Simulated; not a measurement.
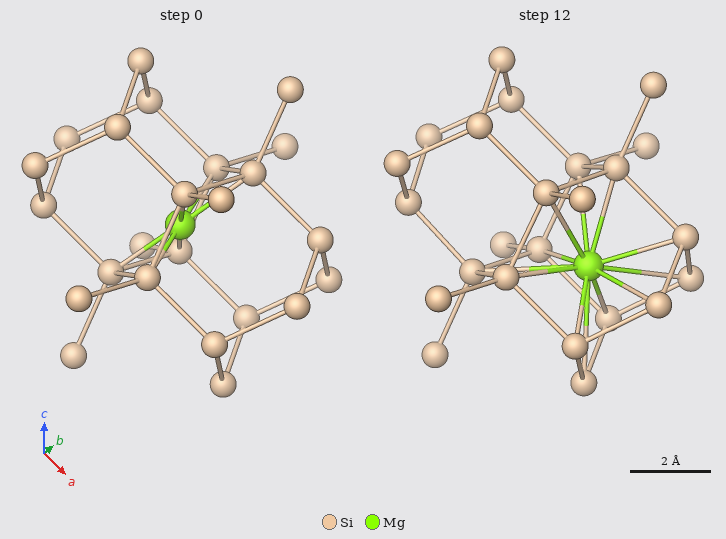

The structure of a defect cell of composition MgSi$_{32}$ (cell charge +2) before (left) and after (right) a relaxation, at one scale.

The picture is a ball-and-stick view of the atoms within 5.0 Å of the atom that moves most (axes of the conventional cell (2 times the calculation's cell) (origin shifted)), seen slightly off an axis. Lengths and directions refer to the drawn axes.

Case: Mg interstitial, charge +2, atoms relaxed.

These are results of an electronic-structure code, DFT PBE, scalar-relativistic, plane waves, PAW, not measurements. Set-up: plane-wave cutoff 420 eV; k-point mesh 2 × 2 × 2; occupations gaussian; smearing width 0.02 eV; mesh shifted by (0.5, 0.5, 0.5); no spin polarisation; atoms relaxed in a fixed cell; force threshold 0.02 eV/Å; at most 60 steps.

Question: Describe what moved and what it gained.

Answer: The atom that moves furthest is the Mg atom (1.54 Å along +a). Largest moves by element: Mg 1.54 Å, Si 0.13 Å. The cell doesn't change. Among the contacts that change: Mg–Si 4.234 → 2.990 Å, Mg–Si 4.181 → 2.990 Å, Mg–Si 3.601 → 2.624 Å, Mg–Si 3.542 → 2.625 Å. New near contacts form, among them: Mg–Si (4.18 → 2.99 Å), Mg–Si (4.23 → 2.99 Å). Among the angles between lasting bonds that change: Si–Mg–Si 179.3° → 110.8°, Si–Mg–Si 177.0° → 110.4°, Si–Si–Mg 99.9° → 62.1°. After 11 accepted moves (12 points after the start) the energy has fallen by 3.381 eV per cell of the calculation. The largest force component goes from 3.9 to 0.0074 eV/Å. 1 step only repeated the SCF at the same geometry.

Limits of the set-up: the cell is charged, on a uniform background, and energies carry no finite-size correction.

Time and hardware: a run of the PBE relaxation behind this (33 atoms in its input) took 2.9 min on 4 threads of Arm Neoverse V1, with a peak memory of 1.5 GiB. The command was `dft run input.yaml --threads 4 --pin off --max-ram 8192MiB --backend cpu --events-out ev --progress --plain --runs-dir out`. The host was shared, and the program was a development build.
